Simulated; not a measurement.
**Run report: CoSi$_{2}$, geometry relaxation (part 1 of 2)**

The run: geometry relaxation of CoSi$_{2}$ (slab, 12 atoms in the cell). Method and program: DFT PBEsol, scalar-relativistic, plane waves, PAW, no spin polarisation.

The structure derives from an entry of the Crystallography Open Database. The input holds or restrains some coordinates. It belongs to a series of runs on one base structure; here: clean slab, lower half held.

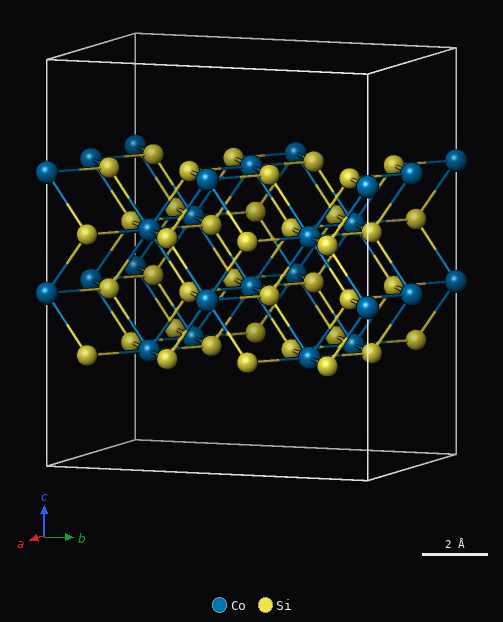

Figure 1. The input geometry (ball-and-stick view of the 2 × 2 repeat of the cell, with the vacuum cut short, seen slightly off an axis). An atom can appear more than once, as a periodic image.

Input file:
```yaml
crystal:
  lattice:
    - [3.7565103887, 0.0, 0.0]
    - [0.0, 5.3125079389, 0.0]
    - [0.0, 0.0, 22.6347655831]
  atoms:
    - { symbol: Co, position: [0.5, 0.5, 0.3755285191] }
    - { symbol: Si, position: [0.0, 0.75, 0.3755285191] }
    - { symbol: Si, position: [0.0, 0.25, 0.3755285191] }
    - { symbol: Co, position: [0.0, 0.0, 0.4585095064] }
    - { symbol: Si, position: [0.5, 0.25, 0.4585095064] }
    - { symbol: Si, position: [0.5, 0.75, 0.4585095064] }
    - { symbol: Co, position: [0.5, 0.5, 0.5414904936] }
    - { symbol: Si, position: [0.0, 0.75, 0.5414904936] }
    - { symbol: Si, position: [0.0, 0.25, 0.5414904936] }
    - { symbol: Co, position: [0.0, 0.0, 0.6244714809] }
    - { symbol: Si, position: [0.5, 0.25, 0.6244714809] }
    - { symbol: Si, position: [0.5, 0.75, 0.6244714809] }
basis:
  ecutwfc: 420
kpoints:
  mp_grid: { grid: [8, 6, 1] }
hamiltonian:
  xc: pbesol
scf:
  occupations: { method: gaussian, width: 0.1 }
output:
  forces: true
  eigenvalues: true
  write_density: true
  write_potential: true
  elf: true
  volumetric_format: npy
relax:
  adjacent_minimum: "off"
  f_tol: 0.03
  max_steps: 70
  constraints: [{ sites: [0, 1, 2, 3, 4, 5] }]
efield:
  axis: 3
  dipole_correction: true
  ramp_width: 0.04
```

Run on 2 threads of Arm Neoverse V1, 24 GiB of memory available, shared host.

Launch command:
```bash
dft run input.yaml --threads 2 --pin off --max-ram 5120MiB --backend cpu --events-out ev --progress --plain --runs-dir out
```

The program's output:
```
Engine: dft, aarch64-unknown-linux-gnu
Pseudopotentials: kind: paw
Pseudopotential: Co, paw, valence charge 17, recommended cutoff 420 eV (normal), Co.paw
Pseudopotential: Si, paw, valence charge 4, recommended cutoff 420 eV (normal), Si.paw
Functional definition: PBEsol
  exchange = pbesol_x
  correlation = pbesol_c
Crystal: 12 atoms, lattice volume = 451.711 Å³
Basis set: ecut = 420 eV, 8835 PW (Γ), exchange–correlation on 54×72×320 points (8 copies of the dense FFT grid, shifted against one another)
Bands: 62, of which v1, the nominal top of the filled ones, is band 50 counted from 1 (49 counted from 0)
Symmetry: 4 space group operations
k-points: 20 of 48
Non-local potential: Co, projectors of the file, l = 0: 3, l = 1: 2, l = 2: 3, l = 3: 1
Non-local potential: Si, projectors of the file, l = 0: 2, l = 1: 2, l = 2: 2
PAW form: soft (Blöchl's): semilocal exchange-correlation on the pseudo side does not see the compensation charge
PAW frozen core: Co, regenerated for the run's functional, and the local potential with it (the file was generated under x = pbe(κ = 0.804, μ = 0.2195149727645171), c = pbe(β = 0.06672455060314922))
PAW frozen core: Si, regenerated for the run's functional, and the local potential with it (the file was generated under x = pbe(κ = 0.804, μ = 0.2195149727645171), c = pbe(β = 0.06672455060314922))
PAW one-centre angular grid: Co, 590 points (default); XC on 64 Gauss nodes
PAW one-centre angular grid: Si, 110 points (default); XC on 64 Gauss nodes
Initial density: superposition of atomic densities (neutral atoms: chi_scale 0, normalization atom), corrected by the library's trained network
Initial wavefunctions: pseudopotential atomic-orbital guess
Functional: x = pbesol(κ = 0.804, μ = 0.12345679012345678), c = pbesol(β = 0.046)
SCF iter   1: F=—  HF=-25345.937125 eV  |F-HF|=—  |Δ(HF+E_count)|=         —  Δρ=1.30e-2  dr2=8.25e-1  ethr=1.77e-3  p=-0.000 e·Å  D=-3.58e-14 V/Å  ΔV_dip=0.00 eV  dr2_dipole=1.53e-7  V_vac-E_F(+/−)=4.97/4.97 eV  ⟨swp⟩=11.1  Hψ=7024  notcnv=0  defer=5
efield: sawtooth ramp at fractional position 0.9800 (placed from the atoms, in the widest stretch of the axis that holds none; the zero of the levels goes with the place), width 0.0400; the density the first Hamiltonian is built on has a dipole p = -0.000 e·Å; the dipole correction subtracts the counter field D = -3.58e-14 V/Å, which shifts the + side's vacuum level by +0.00 eV against the − side's; the planar-averaged density in the ramp window peaks in size at 8.5e-6 e/Å³
preconditioner: auto → LDOS  [metal: Δε(μ)=0.019 eV  Ē_g=6.351 eV  σ=0.100 eV  W_gap=0.11  n_scr=70 (ndim 8)  ℏωp=14.4 eV  f_vac=0.581  D(μ)=6.79/eV (n_scr^D=28)  β→1.0]
SCF iter   2: F=—  HF=-25345.917623 eV  |F-HF|=—  |Δ(HF+E_count)|=   1.95e-2  Δρ=1.39e-2  dr2=5.30e-1  ethr=8.25e-4  p=0.000 e·Å  D=1.35e-6 V/Å  ΔV_dip=-0.00 eV  dr2_dipole=6.59e-7  V_vac-E_F(+/−)=5.01/5.01 eV  ⟨swp⟩=2.4  Hψ=2027  notcnv=0  defer=97
SCF iter   3: F=—  HF=-25345.868032 eV  |F-HF|=—  |Δ(HF+E_count)|=   4.96e-2  Δρ=1.52e-3  dr2=1.27e-2  ethr=5.30e-4  p=0.000 e·Å  D=6.40e-6 V/Å  ΔV_dip=-0.00 eV  dr2_dipole=1.00e-7  V_vac-E_F(+/−)=5.01/5.01 eV  ⟨swp⟩=2.0  Hψ=1674  notcnv=0  defer=97
SCF iter   4: F=—  HF=-25345.873264 eV  |F-HF|=—  |Δ(HF+E_count)|=   5.23e-3  Δρ=7.75e-4  dr2=2.94e-3  ethr=1.27e-5  p=0.000 e·Å  D=1.90e-6 V/Å  ΔV_dip=-0.00 eV  dr2_dipole=6.03e-8  V_vac-E_F(+/−)=5.02/5.02 eV  ⟨swp⟩=2.3  Hψ=2077  notcnv=0  defer=97
SCF iter   5: F=—  HF=-25345.874360 eV  |F-HF|=—  |Δ(HF+E_count)|=   1.10e-3  Δρ=3.25e-4  dr2=2.87e-4  ethr=2.94e-6  p=0.000 e·Å  D=3.17e-6 V/Å  ΔV_dip=-0.00 eV  dr2_dipole=2.53e-8  V_vac-E_F(+/−)=5.02/5.02 eV  ⟨swp⟩=2.5  Hψ=1824  notcnv=0  defer=97
SCF iter   6: F=—  HF=-25345.874625 eV  |F-HF|=—  |Δ(HF+E_count)|=   2.65e-4  Δρ=9.88e-5  dr2=3.32e-5  ethr=2.87e-7  p=0.000 e·Å  D=1.16e-6 V/Å  ΔV_dip=-0.00 eV  dr2_dipole=7.19e-15  V_vac-E_F(+/−)=5.02/5.02 eV  ⟨swp⟩=2.2  Hψ=1898  notcnv=0  defer=97
SCF iter   7: F=-25345.874703 eV  HF=-25345.874696 eV  |F-HF|=7.28e-6  |Δ(HF+E_count)|=   7.11e-5  Δρ=3.58e-5  dr2=5.27e-6  ethr=2.25e-8  p=0.000 e·Å  D=7.85e-7 V/Å  ΔV_dip=-0.00 eV  dr2_dipole=2.84e-9  V_vac-E_F(+/−)=5.02/5.02 eV  ⟨swp⟩=23.7  Hψ=14772  notcnv=0
SCF 1 converged in 7 iterations: F = -25345.874703 eV  dr2 = 5.27e-6
  greatest PAW one-centre occupation: 1.001 electrons in one spin orbital (limit 2), on the Co atom at site 9 (counted from 0), in its partial waves of l = 1
relax step   1: F+E_penalty+E_count = -25345.87470318 eV  Δ(F+E_penalty+E_count) = +0.000e0 eV  max|allowed force component| = 3.241e-1 eV/Å  Δτ_max = 0.0000 Å  (7 SCF iters, dr2 threshold 2.25e-5 eV, accepted)
Initial density: handed on by an earlier stage of this run
Initial wavefunctions: those handed on with the density
iter 1 solved again at ethr=4.85e-6 eV; its pass at ethr=3.10e-3 eV (dr2=4.85e-3 eV) is discarded
SCF iter   1: F=—  HF=-25345.894554 eV  |F-HF|=—  |Δ(HF+E_count)|=         —  Δρ=8.29e-4  dr2=4.51e-3  ethr=4.85e-6  p=0.000 e·Å  D=1.32e-6 V/Å  ΔV_dip=-0.00 eV  dr2_dipole=9.76e-4  V_vac-E_F(+/−)=5.02/5.02 eV  ⟨swp⟩=3.1  Hψ=4128  notcnv=0  defer=100
efield: sawtooth ramp at fractional position 0.9800 (handed on by an earlier solve), width 0.0400; the density the first Hamiltonian is built on has a dipole p = 0.000 e·Å; the dipole correction subtracts the counter field D = 1.32e-6 V/Å, which shifts the + side's vacuum level by -0.00 eV against the − side's; the planar-averaged density in the ramp window peaks in size at 1.9e-6 e/Å³
preconditioner: auto → LDOS  [metal: Δε(μ)=0.035 eV  Ē_g=6.356 eV  σ=0.100 eV  W_gap=0.20  n_scr=70 (ndim 8)  ℏωp=14.4 eV  f_vac=0.580  D(μ)=7.65/eV (n_scr^D=36)  β→1.0]
SCF iter   2: F=—  HF=-25345.893968 eV  |F-HF|=—  |Δ(HF+E_count)|=   5.85e-4  Δρ=5.94e-4  dr2=1.14e-3  ethr=4.51e-6  p=0.001 e·Å  D=4.59e-4 V/Å  ΔV_dip=-0.01 eV  dr2_dipole=4.09e-7  V_vac-E_F(+/−)=5.01/5.02 eV  ⟨swp⟩=2.1  Hψ=1766  notcnv=0  defer=100
SCF iter   3: F=—  HF=-25345.893917 eV  |F-HF|=—  |Δ(HF+E_count)|=   5.15e-5  Δρ=4.70e-4  dr2=6.62e-4  ethr=1.14e-6  p=0.001 e·Å  D=2.83e-4 V/Å  ΔV_dip=-0.01 eV  dr2_dipole=1.26e-5  V_vac-E_F(+/−)=5.02/5.02 eV  ⟨swp⟩=2.2  Hψ=2113  notcnv=0  defer=100
SCF iter   4: F=—  HF=-25345.893886 eV  |F-HF|=—  |Δ(HF+E_count)|=   3.07e-5  Δρ=8.37e-5  dr2=4.50e-5  ethr=6.62e-7  p=0.001 e·Å  D=3.24e-4 V/Å  ΔV_dip=-0.01 eV  dr2_dipole=4.05e-6  V_vac-E_F(+/−)=5.02/5.02 eV  ⟨swp⟩=2.1  Hψ=1685  notcnv=0  defer=100
SCF iter   5: F=-25345.893886 eV  HF=-25345.893885 eV  |F-HF|=1.01e-6  |Δ(HF+E_count)|=   5.51e-7  Δρ=2.61e-5  dr2=5.40e-6  ethr=6.56e-9  p=0.001 e·Å  D=3.56e-4 V/Å  ΔV_dip=-0.01 eV  dr2_dipole=1.19e-6  V_vac-E_F(+/−)=5.02/5.02 eV  ⟨swp⟩=21.9  Hψ=14031  notcnv=0
SCF 2 converged in 5 iterations: F = -25345.893886 eV  dr2 = 5.40e-6
relax step   2: F+E_penalty+E_count = -25345.89388649 eV  Δ(F+E_penalty+E_count) = -1.918e-2 eV  max|allowed force component| = 1.713e-1 eV/Å  Δτ_max = 0.0250 Å  (5 SCF iters, dr2 threshold 6.56e-6 eV, accepted)
SCF iter   1: F=—  HF=-25345.901931 eV  |F-HF|=—  |Δ(HF+E_count)|=         —  Δρ=9.34e-4  dr2=4.75e-3  ethr=5.11e-5  p=0.001 e·Å  D=3.57e-4 V/Å  ΔV_dip=-0.01 eV  dr2_dipole=1.03e-3  V_vac-E_F(+/−)=5.01/5.02 eV  ⟨swp⟩=2.4  Hψ=2442  notcnv=0  defer=101
efield: sawtooth ramp at fractional position 0.9800 (handed on by an earlier solve), width 0.0400; the density the first Hamiltonian is built on has a dipole p = 0.001 e·Å; the dipole correction subtracts the counter field D = 3.57e-4 V/Å, which shifts the + side's vacuum level by -0.01 eV against the − side's; the planar-averaged density in the ramp window peaks in size at 2.4e-6 e/Å³
preconditioner: auto → LDOS  [metal: Δε(μ)=0.017 eV  Ē_g=6.368 eV  σ=0.100 eV  W_gap=0.09  n_scr=70 (ndim 8)  ℏωp=14.4 eV  f_vac=0.581  D(μ)=7.48/eV (n_scr^D=36)  β→1.0]
SCF iter   2: F=—  HF=-25345.901046 eV  |F-HF|=—  |Δ(HF+E_count)|=   8.86e-4  Δρ=6.35e-4  dr2=1.52e-3  ethr=4.75e-6  p=0.003 e·Å  D=1.09e-3 V/Å  ΔV_dip=-0.02 eV  dr2_dipole=5.30e-7  V_vac-E_F(+/−)=5.00/5.03 eV  ⟨swp⟩=3.6  Hψ=3090  notcnv=0  defer=101
SCF iter   3: F=—  HF=-25345.900750 eV  |F-HF|=—  |Δ(HF+E_count)|=   2.96e-4  Δρ=4.06e-4  dr2=5.53e-4  ethr=1.52e-6  p=0.002 e·Å  D=7.87e-4 V/Å  ΔV_dip=-0.02 eV  dr2_dipole=5.77e-6  V_vac-E_F(+/−)=5.01/5.03 eV  ⟨swp⟩=2.0  Hψ=2036  notcnv=0  defer=101
SCF iter   4: F=—  HF=-25345.900710 eV  |F-HF|=—  |Δ(HF+E_count)|=   3.99e-5  Δρ=9.55e-5  dr2=4.62e-5  ethr=5.53e-7  p=0.002 e·Å  D=8.34e-4 V/Å  ΔV_dip=-0.02 eV  dr2_dipole=1.71e-6  V_vac-E_F(+/−)=5.01/5.03 eV  ⟨swp⟩=2.0  Hψ=1651  notcnv=0  defer=101
SCF iter   5: F=—  HF=-25345.900710 eV  |F-HF|=—  |Δ(HF+E_count)|=   1.63e-7  Δρ=2.89e-5  dr2=5.25e-6  ethr=4.62e-8  p=0.002 e·Å  D=8.62e-4 V/Å  ΔV_dip=-0.02 eV  dr2_dipole=8.28e-7  V_vac-E_F(+/−)=5.01/5.03 eV  ⟨swp⟩=2.0  Hψ=1832  notcnv=0  defer=101
SCF iter   6: F=-25345.900718 eV  HF=-25345.900718 eV  |F-HF|=4.97e-7  |Δ(HF+E_count)|=   7.96e-6  Δρ=1.89e-5  dr2=1.27e-6  ethr=1.83e-9  p=0.002 e·Å  D=8.74e-4 V/Å  ΔV_dip=-0.02 eV  dr2_dipole=3.92e-8  V_vac-E_F(+/−)=5.01/5.03 eV  ⟨swp⟩=22.8  Hψ=12991  notcnv=0
SCF 3 converged in 6 iterations: F = -25345.900718 eV  dr2 = 1.27e-6
relax step   3: F+E_penalty+E_count = -25345.90071813 eV  Δ(F+E_penalty+E_count) = -6.832e-3 eV  max|allowed force component| = 4.357e-2 eV/Å  Δτ_max = 0.0262 Å  (6 SCF iters, dr2 threshold 1.83e-6 eV, accepted)
SCF iter   1: F=—  HF=-25345.901091 eV  |F-HF|=—  |Δ(HF+E_count)|=         —  Δρ=1.52e-4  dr2=1.80e-4  ethr=5.37e-7  p=0.002 e·Å  D=8.74e-4 V/Å  ΔV_dip=-0.02 eV  dr2_dipole=6.96e-6  V_vac-E_F(+/−)=5.01/5.03 eV  ⟨swp⟩=3.2  Hψ=3155  notcnv=0
efield: sawtooth ramp at fractional position 0.9800 (handed on by an earlier solve), width 0.0400; the density the first Hamiltonian is built on has a dipole p = 0.002 e·Å; the dipole correction subtracts the counter field D = 8.74e-4 V/Å, which shifts the + side's vacuum level by -0.02 eV against the − side's; the planar-averaged density in the ramp window peaks in size at 2.3e-6 e/Å³
preconditioner: auto → LDOS  [metal: Δε(μ)=0.019 eV  Ē_g=6.365 eV  σ=0.100 eV  W_gap=0.11  n_scr=70 (ndim 8)  ℏωp=14.4 eV  f_vac=0.581  D(μ)=7.49/eV (n_scr^D=36)  β→1.0]
SCF iter   2: F=—  HF=-25345.901076 eV  |F-HF|=—  |Δ(HF+E_count)|=   1.52e-5  Δρ=1.62e-4  dr2=1.50e-4  ethr=1.80e-7  p=0.002 e·Å  D=9.20e-4 V/Å  ΔV_dip=-0.02 eV  dr2_dipole=4.27e-7  V_vac-E_F(+/−)=5.01/5.03 eV  ⟨swp⟩=2.6  Hψ=2437  notcnv=0
SCF iter   3: F=—  HF=-25345.901053 eV  |F-HF|=—  |Δ(HF+E_count)|=   2.29e-5  Δρ=5.82e-5  dr2=1.30e-5  ethr=1.50e-7  p=0.002 e·Å  D=8.97e-4 V/Å  ΔV_dip=-0.02 eV  dr2_dipole=1.70e-7  V_vac-E_F(+/−)=5.01/5.03 eV  ⟨swp⟩=2.4  Hψ=1952  notcnv=0
SCF iter   4: F=—  HF=-25345.900831 eV  |F-HF|=—  |Δ(HF+E_count)|=   2.22e-4  Δρ=3.19e-5  dr2=4.35e-6  ethr=1.30e-8  p=0.002 e·Å  D=8.97e-4 V/Å  ΔV_dip=-0.02 eV  dr2_dipole=2.24e-7  V_vac-E_F(+/−)=5.01/5.03 eV  ⟨swp⟩=2.9  Hψ=2115  notcnv=0
SCF iter   5: F=—  HF=-25345.900831 eV  |F-HF|=—  |Δ(HF+E_count)|=   3.62e-7  Δρ=1.91e-5  dr2=1.53e-6  ethr=4.35e-9  p=0.002 e·Å  D=9.00e-4 V/Å  ΔV_dip=-0.02 eV  dr2_dipole=9.20e-8  V_vac-E_F(+/−)=5.01/5.03 eV  ⟨swp⟩=1.1  Hψ=1170  notcnv=0
SCF iter   6: F=-25345.900832 eV  HF=-25345.900832 eV  |F-HF|=4.27e-7  |Δ(HF+E_count)|=   5.33e-7  Δρ=3.03e-6  dr2=4.75e-8  ethr=1.00e-10  p=0.002 e·Å  D=9.03e-4 V/Å  ΔV_dip=-0.02 eV  dr2_dipole=3.15e-9  V_vac-E_F(+/−)=5.01/5.03 eV  ⟨swp⟩=16.6  Hψ=11488  notcnv=0
SCF 4 converged in 6 iterations: F = -25345.900832 eV  dr2 = 4.75e-8
relax step   4: F+E_penalty+E_count = -25345.90083245 eV  Δ(F+E_penalty+E_count) = -1.143e-4 eV  max|allowed force component| = 6.869e-3 eV/Å  Δτ_max = 0.0036 Å  (6 SCF iters, accepted)
```

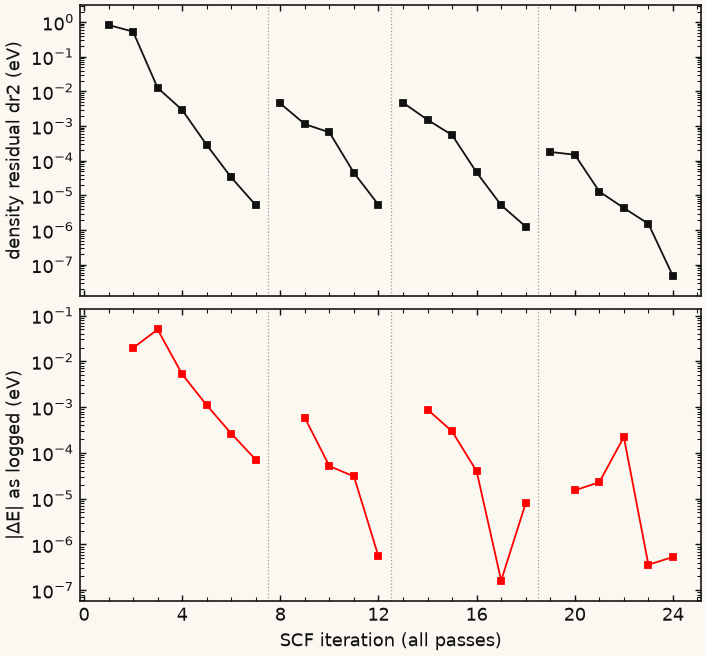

Figure 2. Convergence of the self-consistent field: density residual dr2 and size of the energy change against the SCF iteration. The dotted lines part the SCF passes of the relaxation: geometry steps, rejected trials and re-solves on a re-selected basis. The passes take 7, 5, 6 and 6 iterations.

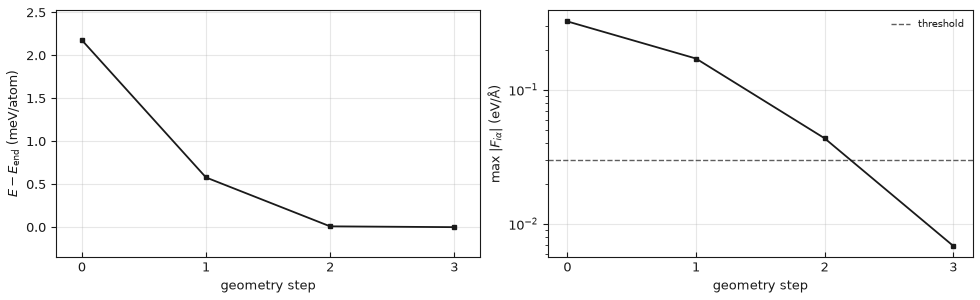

Figure 3. Progress of the restrained relaxation, step by step (the first geometry is step 0 here and step 1 in the log).

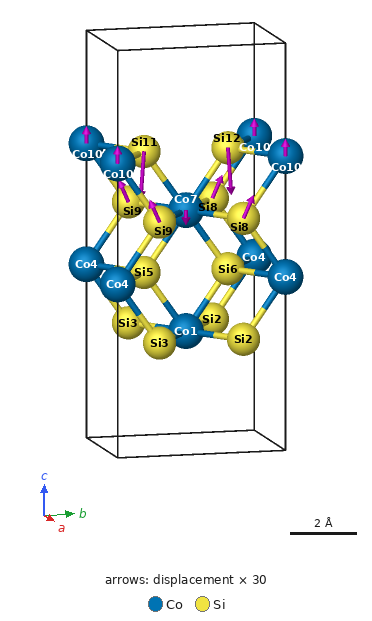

Figure 4. The starting structure with the displacements as pink arrows, magnified 30 times (ball-and-stick view of the cell of the calculation, with the vacuum cut short, seen slightly off an axis). After 3 geometry steps the energy has fallen by 2.2 meV per atom. Largest force component left free by the constraints: 0.32 eV/Å at the start, 0.0069 eV/Å at the end. The largest moves, 0.050 Å, are those of Si11 and Si12. Largest moves by element: Si 0.050 Å, Co 0.018 Å. The cell stays as it was. Among the contacts that change: Co7–Si11 2.300 → 2.275 Å, Co4–Si8 2.300 → 2.314 Å, Si5–Co7 2.300 → 2.287 Å. Among the angles that change: Si11–Co10–Si12 180.0° → 176.6°. (Atoms are counted from 1 in the order of the input.)
